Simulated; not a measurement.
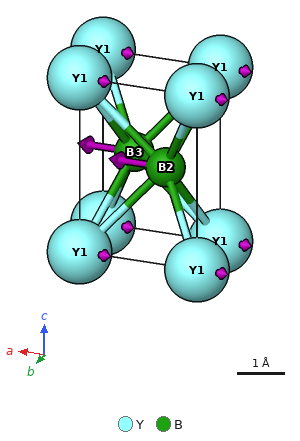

The lowest optical mode of solid YB2 at 0.98 times its rest volume, space group P6/mmm (No. 191), at the zone centre. Displacements are drawn as purple arrows; their common scale and sign are arbitrary. Style: ball-and-stick. Shown: the cell of the calculation, from a free direction.

The calculation used an electronic-structure code, DFT PBE, scalar-relativistic, plane waves, PAW. (plane-wave cutoff 420 eV; k-point mesh 12 × 12 × 12; occupations fermi dirac; smearing width 0.15 eV; no spin polarisation)

The frequencies depend somewhat on the k-mesh and the smearing.

> Is this crystal at a minimum with respect to the drawn distortion?

Yes: this softest mode has a real frequency, and so have all others here. That speaks for this wave vector alone: the rest of the zone isn't judged here. This is the E₁u mode (doubly degenerate; one member of the set is drawn) at 353 cm⁻¹, the lowest optical level, infrared-active by symmetry. The B sublattice moves against the Y sublattice, along a; the kinetic energy is shared as B 80 %, Y 20 %. In this calculation the crystal has no gap, so free carriers would screen its infrared response.

Timing: the PBE phonon run behind this took 3.7 min of wall time on 2 threads of Intel Xeon Platinum 8259CL (Skylake/Cascade Lake), with a peak memory of 0.95 GiB. Command: `dft run input.yaml --threads 2 --pin off --max-ram 6144MiB --backend cpu --events-out ev --progress --plain --runs-dir out`. The host was shared, and the program was a development build.
